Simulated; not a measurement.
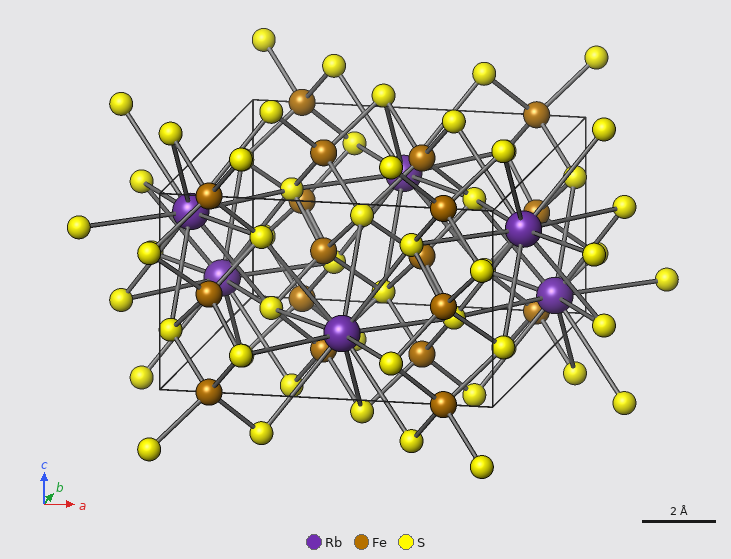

The image is a ball-and-stick drawing of a crystal, viewed slightly off an axis. Lines trace the edges of the conventional unit cell. A few atoms beyond the faces are included.

The cell is given by a = 9.35 Å, b = 11.41 Å, c = 5.52 Å, α = 90.00°, β = 90.00°, γ = 90.00°.

Sticks mark Fe–S up to 2.78 Å, Rb–S up to 4.23 Å (cut-off distances).

The composition is RbFe2S3.

**What are the crystal system and the lattice centring?**

Base-centred orthorhombic.

**What does the coordination shell of Fe look like?**

Each Fe has four S in a distorted tetrahedral arrangement at about 2.2 to 2.4 Å. Some metal-metal contacts may not be counted.

**What is Rb bonded to?**

Ten S at about 3.5 to 3.8 Å. Some metal-metal contacts may not be counted.

**Does the bonding give isolated units, chains, sheets or a framework?**

With all bonds counted the structure is a three-dimensional framework. Leaving out the bonds to Rb, what remains is Fe2S3 chains along [001].

The geometry is that of a structure as deposited in the Crystallography Open Database, scaled to 104.4 % of the listed volume, without relaxation. The program was used for an electronic-structure calculation on it.

At this level of theory the cell isn't at rest (stretched, at -10 GPa and forces up to 2.6 eV/Å), so its distances can differ from those at equilibrium, the more so the softer the solid.

Timing: the run behind this (12 atoms in its input) took 5.9 min on one thread (processor not recorded). The program was a development build.
